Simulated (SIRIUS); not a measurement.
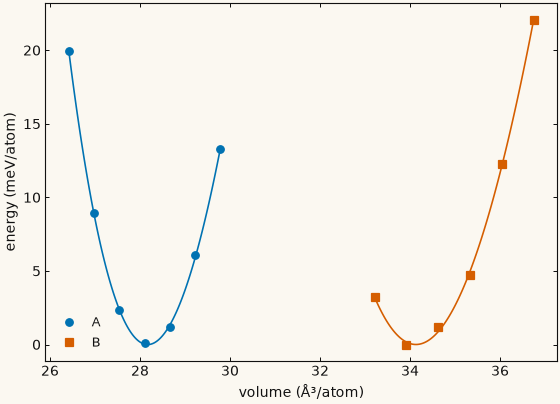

The figure compares two calculations of the energy against volume, each curve from its own zero. The first is for CdSe, space group P6_3mc (No. 186).

The cell holds 4 atoms.

Method: all-electron LAPW DFT, no spin polarisation; energies at scaled volumes of the given cell, shape and fractions fixed, counted from the fit's minimum, third-order Birch-Murnaghan fit (SIRIUS 7.12.0). Level: PBEsol.

- k mesh: 7×7×4
- occupations: Fermi–Dirac
- smearing width: 0.05 eV
- potentials: all electron FP LAPW
- program settings: basis apw+lo standard, gk cutoff 3.65 1/bohr, pw cutoff 20 1/bohr

In the second, Se is replaced by Te on all its sites, which gives CdTe in the same structure.

Which of A and B is the second calculation, and what did the change do?

B. The equilibrium volume rises from 28.17 to 34.13 Å³/atom (+21 %) and the bulk modulus falls from 51.6 to 39.9 GPa (−23 %).

For both, limits of the calculation: the atomic fractions, and in a volume scan the shape, are frozen while scaling, which makes layered, chain and framework solids too stiff.

V0 and the bulk modulus come from third-order Birch–Murnaghan fits.

Cost: of two timed runs behind this (PBEsol equation of state; inputs of 4 atoms), the shorter needed 32 min of wall time and the longer 41 min, on one thread of AMD EPYC 7R43 (Zen 3) or Intel Xeon at 2.5 GHz (Skylake/Cascade Lake). The hosts were shared with other jobs.
